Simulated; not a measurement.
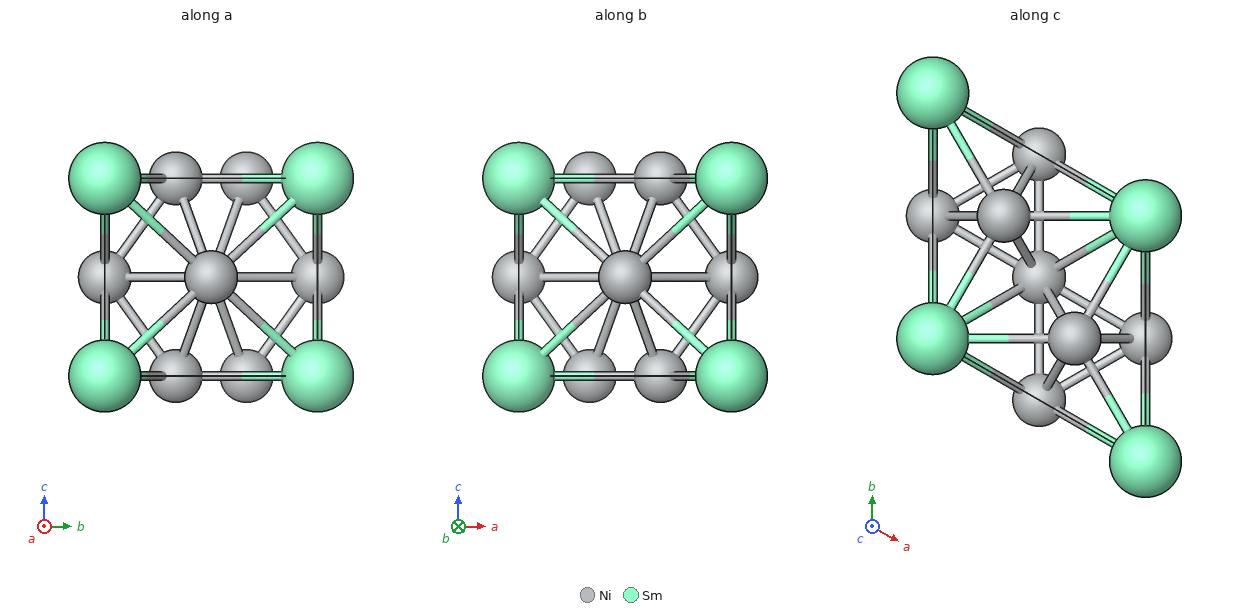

Structure drawing (ball-and-stick), viewed along the a axis, along the b axis and along the c axis. Thin lines show the conventional unit cell, with boundary atoms drawn in all their periodic places.

Cell dimensions are a = 4.92 Å, b = 4.92 Å, c = 3.96 Å, α = 90.00°, β = 90.00°, γ = 120.00°.

A stick is drawn for Ni–Ni up to 2.73 Å, Ni–Sm up to 3.25 Å (cut-off distances).

The composition is SmNi5.

Name the space group.

P6/mmm (No. 191), with Ni on 2c, Sm on 1a and Ni on 3g.

Which known structure type is this?

CaCu₅ type.

What is the topology of the bonding, in broad terms?

The bonds build a three-dimensional framework.

Starting structure: a structure as deposited in the Crystallography Open Database. Earlier steps of the study, as a rule a relaxation of our own, may have changed the cell and positions, so they can lie some per cent off the listed ones. It was set up as input for a calculation with the program.

Time and hardware: the run behind this (6 atoms in its input) lasted 0.12 s of wall time on 2 threads of Arm Neoverse V1, with a peak memory of 0.088 GiB. The host was shared, so the time is rough. The program was a development build.
